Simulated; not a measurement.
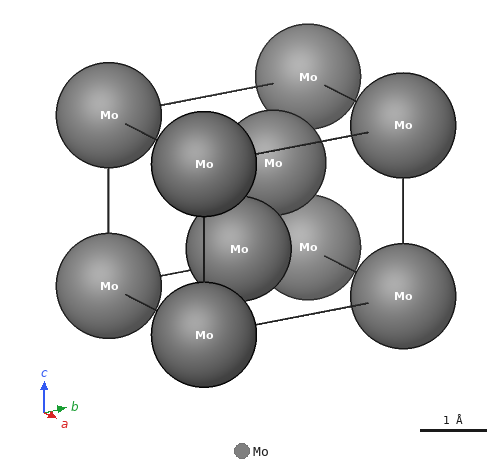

A spheres-only rendering, viewed slightly off an axis. The frame is the conventional unit cell; atoms at its boundary are shown with their periodic copies. Cell: a = 4.581 Å, b = 4.581 Å, c = 2.642 Å, α = 90.00°, β = 90.00°, γ = 120.00°.

State composition, symmetry and coordination.

The element is molybdenum. Space group R-3m (No. 166), lattice rhombohedral (trigonal R). The cell holds three atoms. Mo bonds to eight Mo in a cubic arrangement at about 2.6 to 2.8 Å. Some metal-metal contacts may not be counted.

The cell started as a structure as deposited in the Crystallography Open Database. The cell was then strained or its atoms displaced on purpose. An electronic-structure calculation with the program was run on it.

Run time: the PBE single point behind this took 16 s of wall time on one thread (processor not recorded). The program was a development build.
